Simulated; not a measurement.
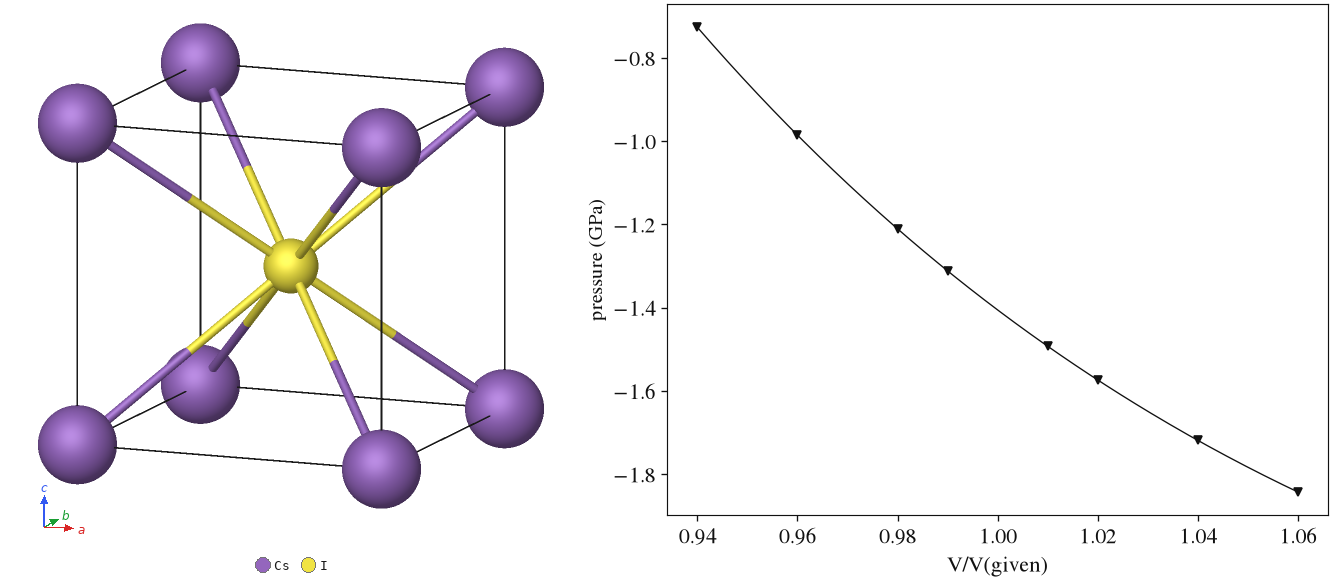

The figure shows the pressure against V/V(given) for CsI, space group Pm-3m (No. 221). The conventional cell is drawn beside the plot.

Starting cell:
```
Cs I
1.0
     4.56670    0.00000    0.00000
     0.00000    4.56670    0.00000
     0.00000    0.00000    4.56670
Cs I
1 1
Direct
  0.00000 0.00000 0.00000
  0.50000 0.50000 0.50000
```

Method: periodic Kohn-Sham DFT of a crystal at fixed atoms, scaled to the stated factor times the given cell; pressure positive in compression. Level: LDA.

- method: all-electron PAW
- relativity: scalar
- k mesh: 7×7×7
- occupations: Fermi–Dirac
- smearing width: 0.01 eV
- nucleus: Gaussian

V(given) is 47.62 Å³/atom.

> Read off the course of the pressure.

It falls from −0.727 GPa at V/V(given) 0.94 to −1.843 GPa at 1.06.

Note: no spin-orbit coupling on heavy atoms; the volumes run don't bracket the minimum of the energy, so any equilibrium value is extrapolated.

The computed values:

```csv
V/V(given),pressure (GPa)
0.94,-0.727
0.96,-0.986
0.98,-1.211
0.99,-1.312
1.01,-1.493
1.02,-1.574
1.04,-1.719
1.06,-1.843
```

Timing: 8 timed runs behind this (inputs of 2 atoms) needed 7.5 to 8.2 s of wall time each (median 7.8 s), on one thread of Arm Neoverse N1. Launch command: `dft run input.yaml --threads 1 --pin off --max-ram 3072MiB --backend cpu --events-out ev --progress --plain --runs-dir out`. The hosts were shared, so the times are rough. The program was a development build.
